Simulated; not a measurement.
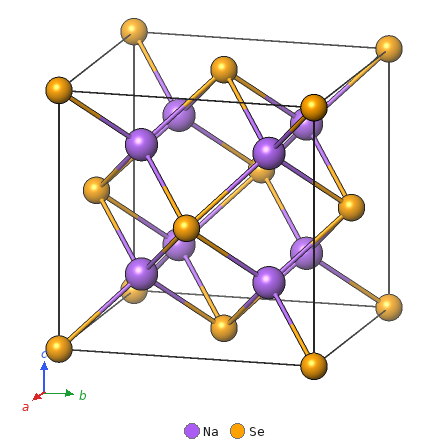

System: Na₂Se, space group Fm-3m (No. 225). The picture shows the conventional cell.

The given structure:
```xyz
3
Lattice="0.0000 3.4045 3.4045 3.4045 0.0000 3.4045 3.4045 3.4045 0.0000" Properties=species:S:1:pos:R:3 pbc="T T T"
Na    1.7023    1.7023    1.7023
Na    5.1067    5.1067    5.1067
Se    0.0000    0.0000    0.0000
```

Calculation: volume and cell lengths of one structure relaxed by several density functionals; plane waves with PAW datasets, Γ-centred k mesh. All runs: no spin polarisation.

occupations Gaussian; smearing width 0.02 eV.

The space group named is that of the starting cell.

Predict the volume by functional. The cases: PBE; PBE+D3(BJ); PBEsol.

PBE+D3(BJ) gives 25.15 Å³/atom, PBEsol 25.86 Å³/atom and PBE 26.77 Å³/atom.

```
functional  volume (Å³/atom)  gap on the k mesh (eV)
       PBE             26.77                   2.014
PBE+D3(BJ)             25.15                   2.187
    PBEsol             25.86                   2.001
```

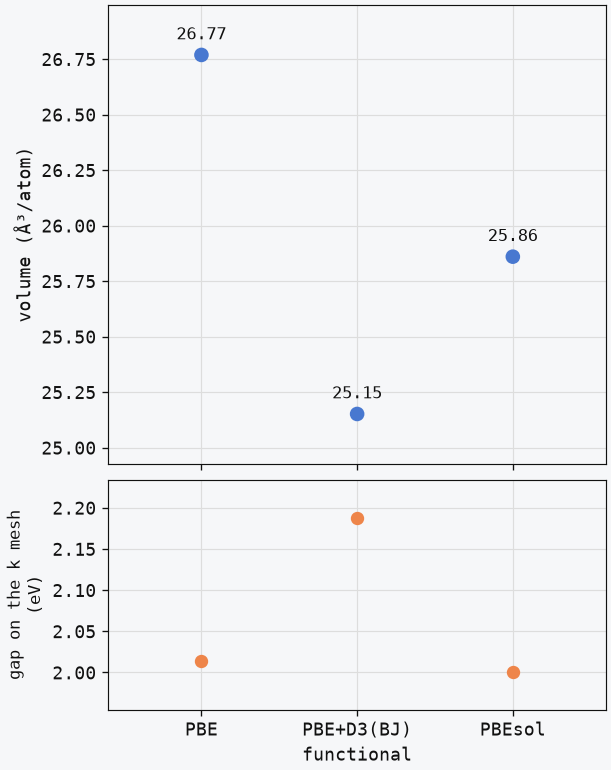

Wall times with 3 atoms in the input, where recorded: PBEsol cell relaxation, 12 s; PBE cell relaxation, 14 s; PBE+D3(BJ) cell relaxation, 16 s. They ran on one thread of Arm Neoverse V1. This isn't a like-for-like benchmark. The hosts were shared with other jobs. The program was a development build.
